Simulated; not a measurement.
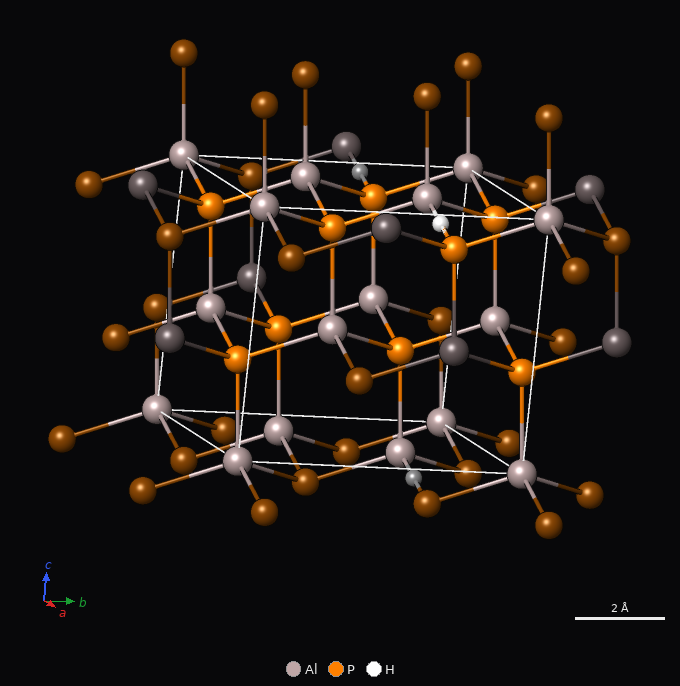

Fig. 1: The structure (ball-and-stick view of the cell of the calculation, seen slightly off an axis; neighbours outside the cell are drawn fainter). Near neighbours in the crystal (not all of them lie inside the picture): Al has 1 H at 1.18 Å and 4 P at 2.35 Å; Al has 4 P at 2.35 Å; P has 4 Al at 2.35 Å; P has 4 Al at 2.35 Å and 1 H at 1.18 Å; H has 1 Al at 1.18 Å and 1 P at 1.18 Å.

Single-point calculation of Al6P6H (charge +1)

The run: single-point calculation of Al6P6H (defect cell, 13 atoms in the cell, total charge +1). Method and program: DFT LDA, scalar-relativistic, plane waves, PAW, PAW set soft_1, no spin polarisation.

The structure derives from an entry of the Crystallography Open Database. Figures and captions count atoms from 1; the log counts them from 0 in places.

**The input**
```yaml
crystal:
  lattice:
    - [-5.4338979872, -2.7169489936, -2.7169489936]
    - [-2.7169489936, -5.4338979872, 2.7169489936]
    - [-5.4338979872, 2.7169489936, 2.7169489936]
  atoms:
    - { symbol: Al, position: [0.6666666667, 0.6666666667, 0.0] }
    - { symbol: Al, position: [0.3333333333, 0.3333333333, 0.0] }
    - { symbol: Al, position: [0.0, 0.0, 0.0] }
    - { symbol: Al, position: [0.8333333333, 0.3333333333, 0.5] }
    - { symbol: Al, position: [0.5, 0.0, 0.5] }
    - { symbol: Al, position: [0.1666666667, 0.6666666667, 0.5] }
    - { symbol: P, position: [0.5416666667, 0.6666666667, 0.375] }
    - { symbol: P, position: [0.2083333333, 0.3333333333, 0.375] }
    - { symbol: P, position: [0.875, 0.0, 0.375] }
    - { symbol: P, position: [0.7083333333, 0.3333333333, 0.875] }
    - { symbol: P, position: [0.375, 0.0, 0.875] }
    - { symbol: P, position: [0.0416666667, 0.6666666667, 0.875] }
    - { symbol: H, position: [-0.1458375688, 0.6666666667, 0.9375014118] }
total_charge: 1
basis:
  ecutwfc: 420
kpoints:
  mp_grid: { grid: [4, 4, 4] }
hamiltonian:
  xc: lda
  pseudopotentials: { kind: paw, paw: { folder: soft_1 } }
scf:
  occupations: { method: gaussian, width: 0.05 }
output:
  forces: true
  stress: true
  eigenvalues: true
  write_density: true
  write_potential: true
  elf: true
  volumetric_format: npy
```

Launch command:
```bash
dft run input.yaml --threads 4 --pin off --max-ram 8192MiB --backend cpu --events-out ev --progress --plain --runs-dir out
```

**Output**
```
Warning: [file] the record states the generating functional pbe (its physics header spells it `PBE`), which answers neither for hamiltonian.xc's functional nor for the lda family's — results may be inconsistent (PPs are generated against a specific XC)
Warning: [file] the record states the generating functional pbe (its physics header spells it `PBE`), which answers neither for hamiltonian.xc's functional nor for the lda family's — results may be inconsistent (PPs are generated against a specific XC)
Warning: [file] the record states the generating functional pbe (its physics header spells it `PBE`), which answers neither for hamiltonian.xc's functional nor for the lda family's — results may be inconsistent (PPs are generated against a specific XC)
Engine: dft, aarch64-unknown-linux-gnu
Pseudopotentials: kind: paw
Pseudopotential: Al, paw, valence charge 3, recommended cutoff 420 eV (normal), [file]
Pseudopotential: P, paw, valence charge 5, recommended cutoff 420 eV (normal), [file]
Pseudopotential: H, paw, valence charge 1, recommended cutoff 420 eV (normal), [file]
Functional definition: SPW92
  exchange = slater_x
  correlation = pw_c
Crystal: 13 atoms, lattice volume = 240.672 Å³
Basis set: ecut = 420 eV, 4671 PW (Γ)
Bands: 37, of which v1, the nominal top of the filled ones, is band 24 counted from 1 (23 counted from 0)
Symmetry: 2 space group operations
Space group: Cm (ITA 8), of the structure as read, at distance tolerance 6.2e-5 Å
k-points: 24 of 64 (time reversal used)
Non-local potential: Al, projectors of the file, l = 0: 2, l = 1: 2, l = 2: 1
Non-local potential: P, projectors of the file, l = 0: 2, l = 1: 2, l = 2: 1
Non-local potential: H, projectors of the file, l = 0: 2, l = 1: 1
PAW form: soft (Blöchl's): semilocal exchange-correlation on the pseudo side does not see the compensation charge
PAW frozen core: Al, regenerated for the run's functional, and the local potential with it (the file was generated under x = pbe(κ = 0.804, μ = 0.2195149727645171), c = pbe(β = 0.06672455060314922))
PAW frozen core: P, regenerated for the run's functional, and the local potential with it (the file was generated under x = pbe(κ = 0.804, μ = 0.2195149727645171), c = pbe(β = 0.06672455060314922))
PAW one-centre angular grid: Al, 110 points (default); XC on 64 Gauss nodes
PAW one-centre angular grid: P, 110 points (default); XC on 64 Gauss nodes
PAW one-centre angular grid: H, 110 points (default); XC on 64 Gauss nodes
Initial density: superposition of atomic densities (chi_scale 0.1, normalization cell, long waves kept (reshape's long-wave potential 0.01 eV rms))
Initial wavefunctions: pseudopotential atomic-orbital guess
Functional: x = slater, c = lda
SCF iter   1: F=—  HF=-7460.210805 eV  |F-HF|=—  |Δ(HF+E_count)|=         —  Δρ=5.95e-2  dr2=9.84e0  ethr=3.10e-3  ⟨swp⟩=11.7  Hψ=6089  notcnv=0  defer=4
preconditioner: auto → Resta (q_TF=auto, 2.085 Å⁻¹)  ε∞=4.3  [insulator: Δε(μ)=2.211 eV  Ē_g=9.180 eV  σ=0.050 eV  W_gap=1.00  n_scr=38 (ndim 8)  ℏωp=16.6 eV  f_vac=0.000  D(μ)=0.00/eV (n_scr^D=0)  ε∞_Penn≈4.3]
SCF iter   2: F=—  HF=-7457.344632 eV  |F-HF|=—  |Δ(HF+E_count)|=    2.87e0  Δρ=2.93e-2  dr2=2.12e0  ethr=3.10e-3  ⟨swp⟩=3.0  Hψ=1990  notcnv=0  defer=145
SCF iter   3: F=—  HF=-7456.610493 eV  |F-HF|=—  |Δ(HF+E_count)|=   7.34e-1  Δρ=4.18e-3  dr2=5.55e-2  ethr=3.10e-3  ⟨swp⟩=2.2  Hψ=1493  notcnv=0  defer=145
SCF iter   4: F=—  HF=-7456.601769 eV  |F-HF|=—  |Δ(HF+E_count)|=   8.72e-3  Δρ=9.47e-4  dr2=2.66e-3  ethr=1.16e-4  ⟨swp⟩=3.0  Hψ=1507  notcnv=0  defer=152
SCF iter   5: F=—  HF=-7456.602331 eV  |F-HF|=—  |Δ(HF+E_count)|=   5.62e-4  Δρ=2.66e-4  dr2=2.02e-4  ethr=5.55e-6  ⟨swp⟩=2.6  Hψ=1357  notcnv=0  defer=152
SCF iter   6: F=—  HF=-7456.602373 eV  |F-HF|=—  |Δ(HF+E_count)|=   4.15e-5  Δρ=5.27e-5  dr2=1.05e-5  ethr=4.21e-7  ⟨swp⟩=2.0  Hψ=1160  notcnv=0  defer=152
SCF iter   7: F=—  HF=-7456.602331 eV  |F-HF|=—  |Δ(HF+E_count)|=   4.17e-5  Δρ=1.19e-5  dr2=5.55e-7  ethr=2.19e-8  ⟨swp⟩=2.0  Hψ=1222  notcnv=0  defer=152
SCF iter   8: F=-7456.602331 eV  HF=-7456.602331 eV  |F-HF|=1.57e-8  |Δ(HF+E_count)|=   6.91e-8  Δρ=3.08e-6  dr2=3.98e-8  ethr=2.08e-10  ⟨swp⟩=23.7  Hψ=9207  notcnv=0
SCF 1 converged in 8 iterations: F = -7456.602331 eV  dr2 = 3.98e-8
  greatest PAW one-centre occupation: 0.781 electrons in one spin orbital (limit 2), on the P atom at site 11 (counted from 0), in its partial waves of l = 0
SCF converged after 8 iterations
Free energy (F): -7456.602331 eV
Harris-Foulkes:  -7456.602331 eV  (|F-HF|=1.57e-8)
Internal energy: -7456.602331 eV  (E = F + TS)
E sigma→0 (E₀):  -7456.602331 eV
Fermi energy:    5.788182 eV
--- Per-component energies (eV) ---
  E_band       = 11.464362
  E_kinetic    = 567.598527
  E_local      = -515.810677  (includes V_loc(G=0)·N_el)
  E_nonlocal   = 268.387533
  E_hartree    = 158.559095
  E_xc         = -662.690202
  E_vxc        = -551.083456  (∫ρ·V_xc dr)
  E_paw        = -5849.003824  (= ΣΔE_a)
  E_vpaw       = -74.743893  (= ΣTr[D̂ρ^β])
  E_aug_tail   = -0.001618  (compensation charges beyond the density's cutoff)
  E_ewald      = -1424.679573
  E_core_change = 1.038409  (= ΣΔE_core)
  E_smearing   = -0.000000  (= −TS)
  E_closure    = 0.000000  (closes the sum)
  E_deformation_potential = 12.403516  (in the stress; not in F)
  Σ components = -7456.602331   (vs F -7456.602331, Δ=0.00e0)
--- Forces (eV/Å), atoms counted from 1 ---
  atom   1  Al     8.06859013     8.20557609     8.20557609
  atom   2  Al    -0.54962826     0.77762629    -0.10338841
  atom   3  Al    -0.54962826    -0.10338841     0.77762629
  atom   4  Al     0.07893496    -0.12248748    -0.18939040
  atom   5  Al     0.07893496    -0.18939040    -0.12248748
  atom   6  Al     0.94889256    -0.47573161    -0.47573161
  atom   7  P     -0.25012248    -0.03236487    -0.03236487
  atom   8  P     -0.02330578    -0.01840737     0.12622319
  atom   9  P     -0.02330578     0.12622319    -0.01840737
  atom  10  P      0.01577053    -0.29084958    -0.04954848
  atom  11  P      0.01577053    -0.04954848    -0.29084958
  atom  12  P     -5.63829728    -5.65288238    -5.65288238
  atom  13  H     -2.17260385    -2.17440245    -2.17440245
  max |Σ_I F_I| component: 2.74e-5 eV/Å
--- Stress (GPa, compression-positive) ---
        7.700364       5.224303       5.224303
        5.224303       7.812002       5.180158
        5.224303       5.180158       7.812002
  P = ⅓ Tr σ = 7.7748 GPa (77.748 kbar)
--- Band table (eV; the first three rows and the last of 24) ---
  k-point 0: bands = ["-9.3351", "-5.9290", "-4.5831", "-4.2814", "-4.0895", "-3.9623", "-2.7487", "-0.5989", "-0.1181", "0.1704", "0.3099", "1.1772", "1.1826", "1.9753", "1.9861", "2.3183", "2.8628", "3.1668", "3.7557", "3.9127", "4.1717", "5.0315", "5.0934", "5.1571", "7.1685", "7.4448", "7.9633", "8.3062", "8.5789", "8.9390", "9.0939", "9.2043", "9.5388", "9.8267", "9.9263", "9.9623", "10.0942"]
  k-point 1: bands = ["-9.3264", "-5.8170", "-4.8853", "-4.2809", "-4.0987", "-3.9599", "-2.7015", "-0.1866", "-0.0739", "0.2789", "0.3250", "1.0226", "1.2567", "1.7875", "1.9724", "2.4362", "3.3074", "3.3391", "3.5755", "3.6984", "3.8827", "4.2382", "4.9800", "5.0414", "7.4757", "7.7691", "7.9196", "8.0924", "8.7512", "8.8673", "9.1965", "9.2116", "9.9728", "10.1455", "10.1552", "10.3639", "10.3727"]
  k-point 2: bands = ["-9.3176", "-5.5797", "-5.2864", "-4.2805", "-4.1093", "-3.9574", "-2.6462", "-0.2342", "0.0951", "0.3009", "0.6083", "1.3878", "1.5012", "1.8610", "1.9580", "1.9923", "3.0927", "3.3530", "3.3644", "3.4823", "3.5286", "4.3094", "4.9018", "4.9133", "7.6207", "8.0318", "8.1528", "8.2934", "8.3612", "8.6100", "9.1576", "9.3778", "10.0312", "10.2780", "10.4420", "10.5768", "10.9868"]
  k-point 23: bands = ["-9.2946", "-5.3822", "-5.0840", "-4.9195", "-4.3362", "-3.9295", "-2.4787", "-0.1509", "0.1441", "0.5717", "0.7261", "1.0745", "1.7303", "1.9033", "1.9674", "2.8569", "3.0151", "3.3719", "3.4046", "3.5680", "3.7680", "4.3518", "4.4898", "4.6855", "7.1950", "7.3814", "7.6762", "8.1368", "8.6316", "8.7032", "8.9245", "9.2742", "9.5060", "9.7142", "9.7995", "9.9656", "10.1895"]
```

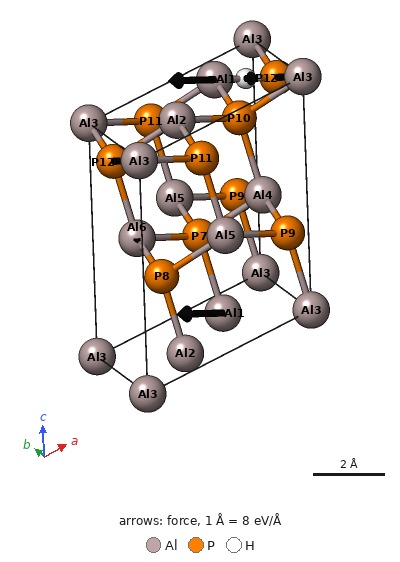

Fig. 2: Forces on the atoms as black arrows (ball-and-stick view of the cell of the calculation, seen slightly off an axis; atoms are numbered from 1 in the order of the input); the smallest are left out. The largest act on Al1 (14.13 eV/Å); P12 (9.78 eV/Å). The geometry is not a stationary point of this energy.

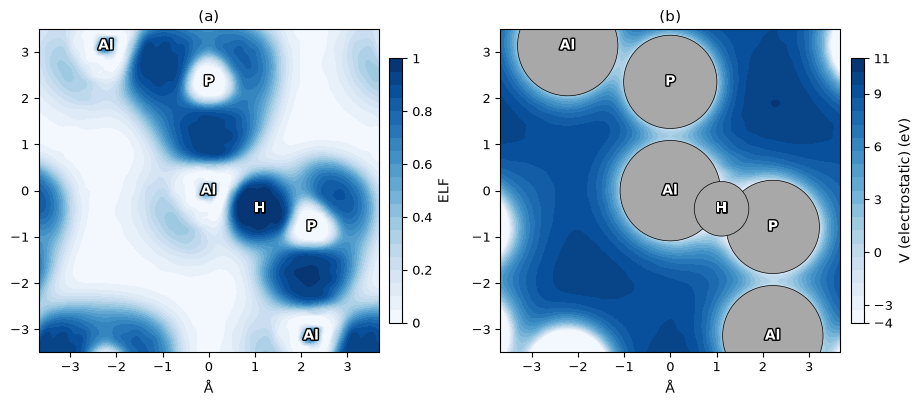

Fig. 3: (a) electron localisation function; (b) electrostatic potential (local pseudopotential plus Hartree) felt by an electron on the (010) plane of the calculation cell. Grey discs, where drawn, cover atomic cores. Atoms in the plane: Al, P and H. Al–H (1.18 Å): the ELF climbs to about 1 towards the hydrogen, as it does in any bond to H. Al–P (2.35 Å): the ELF peaks at about 0.95 between the atoms, as expected for localised, shared-pair bonding. Outside the cores the potential energy rises away from the atoms and is highest about 2.2 Å from the nearest atoms; outside the discs it spans about 14 eV, and its zero is arbitrary. Core electrons are frozen (PAW), so the fields are smoothed inside the atomic spheres.

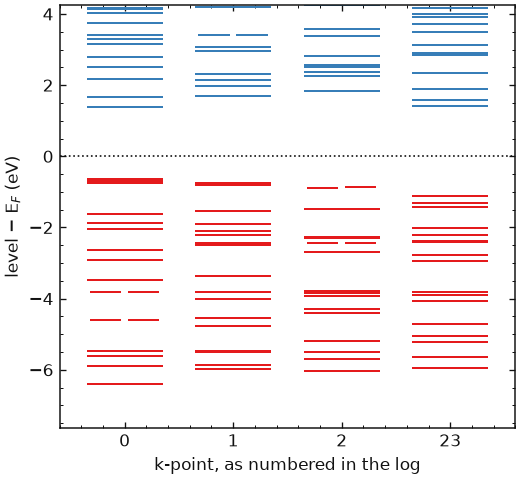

Fig. 4: Kohn–Sham levels near the Fermi level (dotted) at the few k-points that the log prints; levels within 0.02 eV of each other stand side by side. Among these points the highest filled and lowest empty levels are 2.01 eV apart; the gap on the full mesh, 1.26 eV, has an edge at a point that isn't printed.

**Key numbers**

- outcome: converged
- electrons treated: 48
- free energy: −7456.6023 eV
- Fermi energy: 5.788 eV
- gap on the k-point mesh: 1.26 eV
- pressure: 7.77 GPa
- largest force (length of the vector): 14.134 eV/Å
- hardware: 4 threads of Arm Neoverse N1, 98 GiB of memory available, shared host
- wall time: 12 s (CPU time 43 s)
- peak memory: 0.58 GiB

Warnings of the run: the PAW datasets were made with another functional.
